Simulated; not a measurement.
Run report: ZrSe$_{2}$, single-point calculation

The run: single-point calculation of ZrSe$_{2}$ (slab, 6 atoms in the cell). Method and program: DFT HSE06, scalar-relativistic, plane waves, PAW, no spin polarisation (unnamed code).

The structure derives from an entry of the Crystallography Open Database. Figures and captions count atoms from 1; the log counts them from 0 in places.

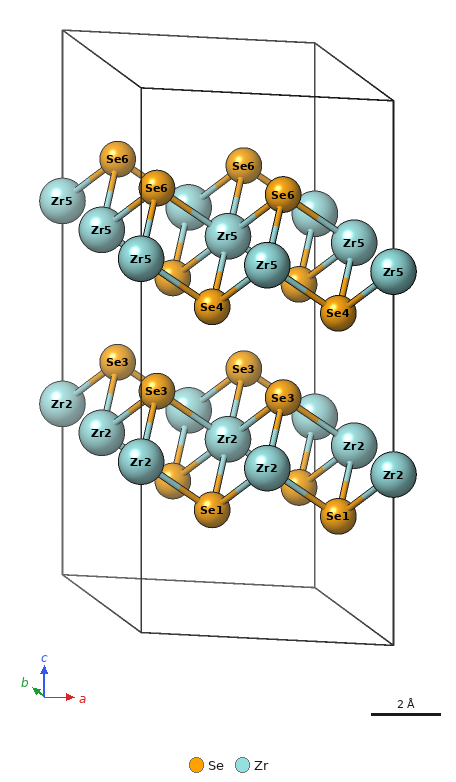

Figure 1. The structure as given in the input (ball-and-stick view of the 2 × 2 repeat of the cell, with the vacuum cut short, seen slightly off an axis; atoms are numbered from 1 in the order of the input). Near neighbours in the crystal (not all of them lie inside the picture): Se has 3 Zr at 2.69 Å; Zr has 6 Se at 2.69 Å.

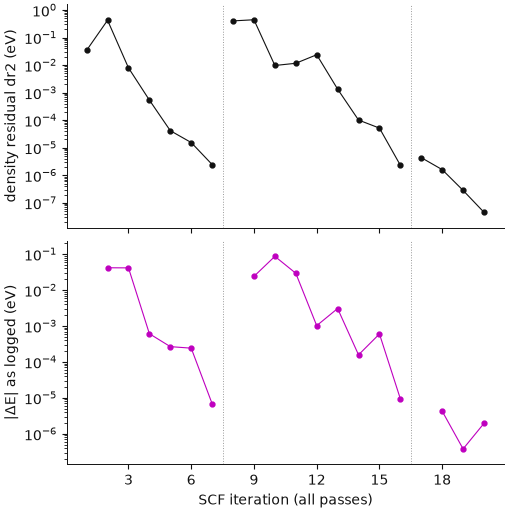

Figure 2. Convergence of the self-consistent field: density residual dr2 and size of the energy change against the SCF iteration. The run starts with a semilocal functional; after that each stretch between dotted lines is one SCF of the hybrid functional between two exact rebuilds of the exchange operator by the outer loop. Early passes are stopped at a loose threshold. The passes take 7, 9 and 4 iterations.

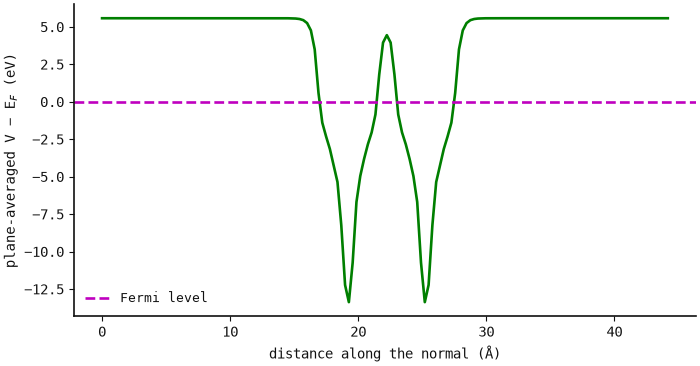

Figure 3. Plane average of the electrostatic potential energy of an electron across the cell, from the Fermi level. The vacuum level lies 5.57 eV above the Fermi level.

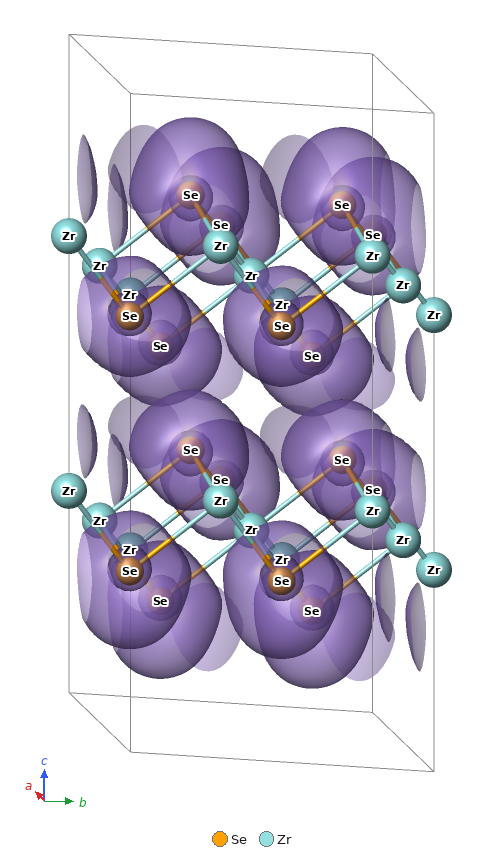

Figure 4. Isosurface of the electron localisation function at 0.6 (purple), seen at an oblique angle. Core shells and regions of very low density are left out. Sticks mark near contacts. Counts are for one cell; the picture repeats the cell along the surface. Profiles from the grid: Zr–Se (2.69 Å): the ELF is about 0.45 at the midpoint. In a PAW calculation such maps are meaningful between the atoms, not at the nuclei.

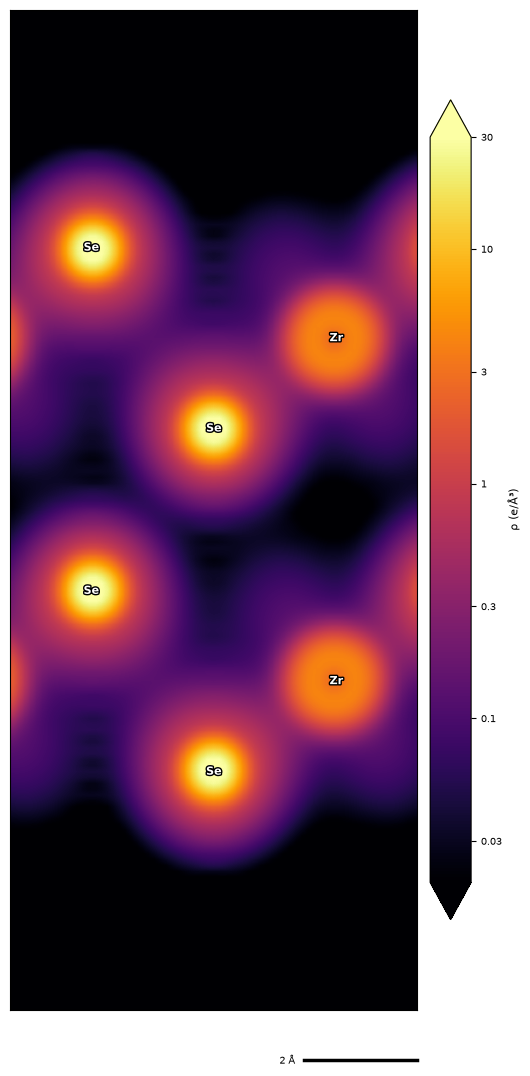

Figure 5. Valence electron density on the (110) plane of the calculation cell, a cut from vacuum to vacuum. The plane passes through Se and Zr nuclei. Zr–Se (2.69 Å): the density is about 0.4 e/Å³ at the midpoint. The density dies away to nearly zero in the vacuum.

The input that produced these results follows, with the program's output.

The input
```yaml
crystal:
  lattice:
    - [3.7457519663, 0.0, 0.0]
    - [-1.8728759831, 3.2439163591, 0.0]
    - [0.0, 0.0, 44.4653039474]
  atoms:
    - { symbol: Se, position: [0.6666666667, 0.3333333333, 0.3959666885] }
    - { symbol: Zr, position: [0.0, 0.0, 0.4319085176] }
    - { symbol: Se, position: [0.3333333333, 0.6666666667, 0.4677628821] }
    - { symbol: Se, position: [0.6666666667, 0.3333333333, 0.5322371179] }
    - { symbol: Zr, position: [0.0, 0.0, 0.5680914824] }
    - { symbol: Se, position: [0.3333333333, 0.6666666667, 0.6040333115] }
  periodic: [true, true, false]
basis:
  ecutwfc: 420
kpoints:
  mp_grid: { grid: [6, 6, 1] }
  band_path:
    path:
      - [0.0, 0.0, 0.0]
      - [0.5, 0.0, 0.0]
      - [0.3333333333, 0.3333333333, 0.0]
      - [0.0, 0.5, 0.0]
    npoints: 1
hamiltonian:
  xc: hse06
scf:
  occupations: { method: gaussian, width: 0.01 }
  n_extra_bands: 6
output:
  eigenvalues: true
  write_density: true
  write_potential: true
  elf: true
  volumetric_format: npy
```

Launch command:
```bash
dft run input.yaml --threads 4 --pin off --max-ram 10240MiB --backend cpu --events-out ev --progress --plain --runs-dir out
```

Log
```
scf.n_extra_bands = 6 over 44 filled bands (N_el = 88.0): the run solves 50 bands
Engine: dft, x86_64-unknown-linux-gnu
Pseudopotentials: kind: paw
Pseudopotential: Se, paw, valence charge 16, recommended cutoff 420 eV (normal), Se.paw
Pseudopotential: Zr, paw, valence charge 12, recommended cutoff 420 eV (normal), Zr.paw
Functional definition: HSE06
  parameter a = 0.25
  parameter omega = 0.11/bohr
  exchange = pbe_x - a*pbe_x_sr(omega) + a*exact_x_sr(omega)
  correlation = pbe_c
Crystal: 6 atoms, lattice volume = 540.294 Å³
Basis set: ecut = 420 eV, 10637 PW (Γ)
Bands: 50, of which v1, the nominal top of the filled ones, is band 44 counted from 1 (43 counted from 0)
Symmetry: 12 space group operations
Space group: P-3m1 (ITA 164), of the structure as read, at distance tolerance 8.1e-5 Å
k-points: 7 of 36
Non-local potential: Se, projectors of the file, l = 0: 2, l = 1: 2, l = 2: 3, l = 3: 1
Non-local potential: Zr, projectors of the file, l = 0: 3, l = 1: 2, l = 2: 2, l = 3: 2
PAW form: soft (Blöchl's): semilocal exchange-correlation on the pseudo side does not see the compensation charge
PAW frozen core: Se, regenerated for the run's functional, and the local potential with it (the file was generated under x = pbe(κ = 0.804, μ = 0.2195149727645171), c = pbe(β = 0.06672455060314922))
PAW frozen core: Zr, regenerated for the run's functional, and the local potential with it (the file was generated under x = pbe(κ = 0.804, μ = 0.2195149727645171), c = pbe(β = 0.06672455060314922))
PAW one-centre angular grid: Se, 590 points (default); XC on 64 Gauss nodes
PAW one-centre angular grid: Zr, 590 points (default); XC on 64 Gauss nodes
Initial density: superposition of atomic densities (neutral atoms: chi_scale 0, normalization atom), corrected by the library's trained network
Initial wavefunctions: pseudopotential atomic-orbital guess
Functional: x = pbe(κ = 0.804, μ = 0.2195149727645171), c = pbe(β = 0.06672455060314922), warm-up for x = pbe(κ = 0.804, μ = 0.2195149727645171) + 0.25 (exact − pbe) at short range (hse, ω = 0.20786987370883472 Å⁻¹), c = pbe(β = 0.06672455060314922); HSE06 as pw.x's `hse` composes it (authors' and Libxc's form: `xc: wpbeh`)
SCF iter   1: F=—  HF=-30252.016809 eV  |F-HF|=—  |Δ(HF+E_count)|=         —  Δρ=9.96e-4  dr2=3.44e-2  ethr=1.77e-3  ⟨swp⟩=5.9  Hψ=1397  notcnv=0
preconditioner: auto → none  [insulator: Δε(μ)=0.276 eV  Ē_g=6.953 eV  σ=0.010 eV  W_gap=1.00  n_scr=70 (ndim 8)  ℏωp=9.0 eV  f_vac=0.715  D(μ)=0.00/eV (n_scr^D=0)]
SCF iter   2: F=—  HF=-30252.058553 eV  |F-HF|=—  |Δ(HF+E_count)|=   4.17e-2  Δρ=2.49e-3  dr2=4.23e-1  ethr=3.90e-5  ⟨swp⟩=6.7  Hψ=1161  notcnv=0
SCF iter   3: F=—  HF=-30252.017185 eV  |F-HF|=—  |Δ(HF+E_count)|=   4.14e-2  Δρ=4.78e-4  dr2=7.91e-3  ethr=3.90e-5  ⟨swp⟩=5.6  Hψ=994  notcnv=0
iter 4 solved again at ethr=5.99e-7 eV; its pass at ethr=8.99e-6 eV (dr2=5.27e-4 eV) is discarded
SCF iter   4: F=—  HF=-30252.016577 eV  |F-HF|=—  |Δ(HF+E_count)|=   6.08e-4  Δρ=2.36e-4  dr2=5.35e-4  ethr=5.99e-7  ⟨swp⟩=3.6  Hψ=1620  notcnv=0
SCF iter   5: F=—  HF=-30252.016843 eV  |F-HF|=—  |Δ(HF+E_count)|=   2.66e-4  Δρ=1.10e-4  dr2=4.15e-5  ethr=5.99e-7  ⟨swp⟩=3.6  Hψ=761  notcnv=0
SCF iter   6: F=—  HF=-30252.017084 eV  |F-HF|=—  |Δ(HF+E_count)|=   2.41e-4  Δρ=4.12e-5  dr2=1.54e-5  ethr=4.72e-8  ⟨swp⟩=5.0  Hψ=1016  notcnv=0
SCF iter   7: F=-30252.017090 eV  HF=-30252.017091 eV  |F-HF|=9.52e-7  |Δ(HF+E_count)|=   6.84e-6  Δρ=1.51e-5  dr2=2.45e-6  ethr=1.75e-8  ⟨swp⟩=3.7  Hψ=719  notcnv=0
SCF 1 stopped early in 7 iterations: F = -30252.017090 eV  dr2 = 2.45e-6
  greatest PAW one-centre occupation: 1.000 electrons in one spin orbital (limit 2), on the Se atom at site 3 (counted from 0), in its partial waves of l = 2
Initial density: handed on by an earlier stage of this run
Initial wavefunctions: those handed on with the density
Functional: x = pbe(κ = 0.804, μ = 0.2195149727645171) + 0.25 (exact − pbe) at short range (hse, ω = 0.20786987370883472 Å⁻¹), c = pbe(β = 0.06672455060314922); HSE06 as pw.x's `hse` composes it (authors' and Libxc's form: `xc: wpbeh`)
Exchange kernel: α = 0.2500, screened, ω = 0.2079 Å⁻¹, Wigner–Seitz truncation, v(0) = 1046.5518 eV·Å³, q-mesh 6×6×1, nearest image of the exchange supercell L = 22.47 Å, pair-density grid 18×18×192, without the augmentation charges, whose exchange is taken in its separable form by FFT convolution over the k-point mesh (sized by the pseudopotential files, 24×24×300 at the most), smooth part of the exact exchange by density-matrix convolution
Frozen-core exchange: fock
SCF iter   1: F=—  HF=-30263.326690 eV  |F-HF|=—  |Δ(HF+E_count)|=         —  Δρ=4.63e-3  dr2=4.01e-1  ethr=2.78e-8  ⟨swp⟩=14.6  Hψ=2188  notcnv=0
preconditioner: auto → none  [insulator: Δε(μ)=1.099 eV  Ē_g=8.512 eV  σ=0.010 eV  W_gap=1.00  n_scr=70 (ndim 8)  ℏωp=9.0 eV  f_vac=0.715  D(μ)=0.00/eV (n_scr^D=0)]
SCF iter   2: F=—  HF=-30263.302640 eV  |F-HF|=—  |Δ(HF+E_count)|=   2.40e-2  Δρ=4.49e-3  dr2=4.41e-1  ethr=2.78e-8  ⟨swp⟩=7.7  Hψ=1901  notcnv=0  defer=2
SCF iter   3: F=—  HF=-30263.215966 eV  |F-HF|=—  |Δ(HF+E_count)|=   8.67e-2  Δρ=1.07e-3  dr2=9.64e-3  ethr=2.78e-8  ⟨swp⟩=7.4  Hψ=1827  notcnv=0
SCF iter   4: F=—  HF=-30263.245223 eV  |F-HF|=—  |Δ(HF+E_count)|=   2.93e-2  Δρ=8.54e-4  dr2=1.16e-2  ethr=2.78e-8  ⟨swp⟩=6.1  Hψ=1612  notcnv=0
SCF iter   5: F=—  HF=-30263.246244 eV  |F-HF|=—  |Δ(HF+E_count)|=   1.02e-3  Δρ=6.18e-4  dr2=2.37e-2  ethr=2.78e-8  ⟨swp⟩=6.1  Hψ=1537  notcnv=0
SCF iter   6: F=—  HF=-30263.243183 eV  |F-HF|=—  |Δ(HF+E_count)|=   3.06e-3  Δρ=2.80e-4  dr2=1.34e-3  ethr=2.78e-8  ⟨swp⟩=5.4  Hψ=1415  notcnv=0
SCF iter   7: F=—  HF=-30263.243026 eV  |F-HF|=—  |Δ(HF+E_count)|=   1.57e-4  Δρ=5.27e-5  dr2=1.01e-4  ethr=2.78e-8  ⟨swp⟩=5.3  Hψ=1002  notcnv=0
SCF iter   8: F=—  HF=-30263.243626 eV  |F-HF|=—  |Δ(HF+E_count)|=   6.00e-4  Δρ=6.76e-5  dr2=5.15e-5  ethr=2.78e-8  ⟨swp⟩=5.0  Hψ=1088  notcnv=0
SCF iter   9: F=-30263.243616 eV  HF=-30263.243617 eV  |F-HF|=5.41e-7  |Δ(HF+E_count)|=   9.37e-6  Δρ=9.60e-6  dr2=2.31e-6  ethr=2.78e-8  ⟨swp⟩=3.3  Hψ=749  notcnv=0
SCF 2 stopped early in 9 iterations: F = -30263.243616 eV  dr2 = 2.31e-6
hybrid outer 1: dexx = +3.461e-2 eV, tail = 2.39e-4 eV
Exchange kernel: α = 0.2500, screened, ω = 0.2079 Å⁻¹, Wigner–Seitz truncation, v(0) = 1046.5518 eV·Å³, q-mesh 6×6×1, nearest image of the exchange supercell L = 22.47 Å, pair-density grid 18×18×192, without the augmentation charges, whose exchange is taken in its separable form by FFT convolution over the k-point mesh (sized by the pseudopotential files, 24×24×300 at the most), smooth part of the exact exchange by density-matrix convolution
Frozen-core exchange: fock
SCF iter   1: F=—  HF=-30263.244118 eV  |F-HF|=—  |Δ(HF+E_count)|=         —  Δρ=2.69e-5  dr2=4.36e-6  ethr=1.36e-6  ⟨swp⟩=5.1  Hψ=771  notcnv=0
preconditioner: auto → none  [insulator: Δε(μ)=0.899 eV  Ē_g=8.270 eV  σ=0.010 eV  W_gap=1.00  n_scr=70 (ndim 8)  ℏωp=9.0 eV  f_vac=0.715  D(μ)=0.00/eV (n_scr^D=0)]
SCF iter   2: F=—  HF=-30263.244123 eV  |F-HF|=—  |Δ(HF+E_count)|=   4.25e-6  Δρ=1.56e-5  dr2=1.60e-6  ethr=4.68e-9  ⟨swp⟩=4.4  Hψ=1179  notcnv=0
iter 3 solved again at ethr=1.41e-11 eV; its pass at ethr=1.55e-9 eV (dr2=1.24e-8 eV) is discarded
SCF iter   3: F=—  HF=-30263.244122 eV  |F-HF|=—  |Δ(HF+E_count)|=   3.78e-7  Δρ=2.87e-6  dr2=2.82e-7  ethr=1.41e-11  ⟨swp⟩=4.9  Hψ=1891  notcnv=0
SCF iter   4: F=-30263.244124 eV  HF=-30263.244124 eV  |F-HF|=2.41e-8  |Δ(HF+E_count)|=   1.95e-6  Δρ=3.05e-6  dr2=4.51e-8  ethr=1.41e-11  ⟨swp⟩=5.6  Hψ=1480  notcnv=0  defer=3
SCF 3 converged in 4 iterations: F = -30263.244124 eV  dr2 = 4.51e-8
hybrid outer 2: dexx = +2.634e-6 eV, tail = 1.71e-7 eV, Δε = 3.97e-3 eV (about 2.03e-4 eV left of the loop's levels)
NSCF: frozen V_eff on 4 k-points
WARN: The output density's exchange-correlation potential varies sharply where the density is thin. Do not read a vacuum level from v_tot or v_xc, or from such a field of the output density. On a cell that repeats whose density bears no net charge and no dipole along the vacuum's axis use v_es (v_loc + v_h of the components); under efield.dipole_correction with no amplitude use v_es + v_field, which holds any external_charges[].barrier, or the levels of the report's work_function block, which leave it out; under a non-zero efield.amplitude the vacuum is tilted and has no level; on a cell that repeats and bears such a dipole with no correction it is tilted too, and efield.dipole_correction with no amplitude gives each side of its ramp a level where efield: is served; in a cell that repeats whose density bears a net charge (total_charge, or a fill off its count) it is curved and has none; of a slab under crystal.periodic whose density bears no net charge use v_es, which has a level on each side, short of where the two are joined; of another it falls or rises all the way out and has none; of a slab beside external_charges read slab_vacuum_level instead, which it has where they leave it neutral. The grid or the basis barely resolves most such structure, and the values can differ between equally converged runs; as a rule a tighter scf.convergence.dr2_threshold does not remove it. Where the density itself ripples (under the LDA too) a higher basis.ecutwfc lessens it. The files hold the spikes' plane waves up to the density's cutoff. Files: v_tot_of_output_density and the like, and their columns of v_z.tsv (output.write_potential); v_xc_of_output_density and the like, and their columns of v_comp_z.tsv (output.write_potential_components). Measured: with its Gaussian average of σ = 0.25 Å subtracted twice, the exchange-correlation potential is over 0.1 eV at 1136 of the grid points where the equally averaged density (valence and model cores) is under 1e-3 e/Å³, and 0.503 eV at the most among them, at an averaged density of 1.2e-4 e/Å³. The input density's (outcome.potential() and, of a run that writes arrays, v_tot and v_xc) is over 0.1 eV, so measured, at 1136 points of its own thin density, 0.503 eV at the most. See output.write_potential in the manual, Limitations
hybrid SCF converged: 2 outer / 13 inner (+7 warm-up), last move |dexx| = 2.63e-6 eV, tail = 1.71e-7 eV
Stability not checked: this state was not tested for a lower state beside it, because the functional holds exact exchange (a hybrid, or Hartree-Fock), whose exchange loop this test does not read (fock_operator; see scf.lower_state_search)
Free energy (F): -30263.244125 eV
Frozen-core exchange: fock
Harris-Foulkes:  -30263.244125 eV  (|F-HF|=2.41e-8)
Internal energy: -30263.244125 eV  (E = F + TS)
E sigma→0 (E₀):  -30263.244125 eV
Fermi energy:    -5.572287 eV
--- Per-component energies (eV) ---
  E_band       = -3299.327988
  E_kinetic    = 1136.672879
  E_local      = -429518.486169  (includes V_loc(G=0)·N_el)
  E_nonlocal   = -2233.659362
  E_hartree    = 213804.005514
  E_xc         = -596.350062
  E_vxc        = -621.128101  (∫ρ·V_xc dr)
  E_exx        = -336.140873  (= α·E_x^exact, valence–valence)
  E_paw        = -13362.981661  (= ΣΔE_a)
  E_vpaw       = 1001.544487  (= ΣTr[D̂ρ^β])
  E_aug_tail   = -0.002332  (compensation charges beyond the density's cutoff)
  E_ewald      = 200848.770058
  E_core_change = -5.072118  (= ΣΔE_core)
  E_smearing   = -0.000000  (= −TS)
  E_closure    = -0.000000  (closes the sum)
  Σ components = -30263.244125   (vs F -30263.244125, Δ=-1.09e-11)
--- Band table (eV; the first three rows and the last of 7) ---
  k-point 0: bands = ["-59.0269", "-59.0269", "-56.7184", "-56.7184", "-56.7177", "-56.7177", "-56.7153", "-56.7152", "-56.7055", "-56.7055", "-56.7053", "-56.7053", "-56.6362", "-56.6362", "-56.6362", "-56.6362", "-56.6310", "-56.6310", "-56.6278", "-56.6278", "-56.6278", "-56.6278", "-35.6896", "-35.6894", "-35.5445", "-35.5445", "-35.5445", "-35.5445", "-20.5929", "-20.3365", "-19.5495", "-19.2561", "-11.1805", "-10.3660", "-8.9102", "-8.9102", "-8.8663", "-8.8663", "-7.9671", "-6.6671", "-6.1581", "-6.1581", "-6.0215", "-6.0215", "-4.2284", "-4.2284", "-4.2073", "-4.2073", "-3.7187", "-3.4096"]
  k-point 1: bands = ["-59.0234", "-59.0234", "-56.7184", "-56.7180", "-56.7177", "-56.7175", "-56.7151", "-56.7151", "-56.7054", "-56.7053", "-56.7053", "-56.7051", "-56.6362", "-56.6362", "-56.6359", "-56.6359", "-56.6309", "-56.6309", "-56.6278", "-56.6278", "-56.6276", "-56.6276", "-35.6753", "-35.6752", "-35.6071", "-35.6071", "-35.5581", "-35.5581", "-20.3156", "-20.0645", "-19.5039", "-19.2583", "-10.8190", "-10.1027", "-9.6838", "-9.3285", "-8.8160", "-8.7381", "-7.9564", "-7.8113", "-7.2152", "-6.8749", "-6.7047", "-6.5573", "-4.3213", "-4.3093", "-3.4165", "-3.4023", "-3.2289", "-2.8386"]
  k-point 2: bands = ["-59.0165", "-59.0164", "-56.7184", "-56.7177", "-56.7173", "-56.7169", "-56.7149", "-56.7148", "-56.7053", "-56.7052", "-56.7048", "-56.7047", "-56.6362", "-56.6362", "-56.6351", "-56.6351", "-56.6307", "-56.6307", "-56.6277", "-56.6277", "-56.6272", "-56.6272", "-35.7308", "-35.7307", "-35.6457", "-35.6457", "-35.5851", "-35.5850", "-19.7486", "-19.5415", "-19.3349", "-19.2007", "-10.6595", "-10.4008", "-10.1455", "-9.7097", "-9.4113", "-8.8359", "-8.7765", "-8.6990", "-7.7990", "-7.3924", "-7.1847", "-7.1583", "-4.8882", "-4.7938", "-2.7237", "-2.6579", "-2.5563", "-2.2772"]
  k-point 6: bands = ["-59.0112", "-59.0112", "-56.7182", "-56.7182", "-56.7169", "-56.7161", "-56.7147", "-56.7147", "-56.7049", "-56.7049", "-56.7048", "-56.7047", "-56.6362", "-56.6362", "-56.6345", "-56.6345", "-56.6305", "-56.6305", "-56.6274", "-56.6274", "-56.6273", "-56.6273", "-35.7140", "-35.7140", "-35.7133", "-35.7133", "-35.6252", "-35.6251", "-19.2292", "-19.2292", "-19.1305", "-19.1305", "-10.2453", "-10.2453", "-10.2072", "-9.9859", "-9.9859", "-9.8818", "-8.6574", "-8.6207", "-8.6207", "-8.4249", "-8.4249", "-8.2286", "-3.3122", "-3.2699", "-2.9245", "-2.9245", "-2.6270", "-2.6270"]
  the weakly bound empty levels are not read free of the cell's end (exact_exchange)
```

Key numbers

| quantity | value |
| --- | --- |
| outcome | converged |
| electrons treated | 88 |
| free energy | −30263.2441 eV |
| vacuum level above the Fermi level, top face | 5.57 eV |
| vacuum level above the Fermi level, bottom face | 5.57 eV |
| Fermi energy | −5.572 eV |
| gap on the k-point mesh | 0.90 eV |
| gap on the band path | 0.90 eV |
| vacuum level above the Fermi level (upper face) | 5.57 eV |
| hardware | 4 threads of Intel Xeon @ 2.70GHz, 189 GiB of memory available, shared host |
| wall time | 7 min (CPU time 25 min) |
| peak memory | 9 GiB |

Notes

The program warns: the exchange-correlation potential is rough where the density is thin.
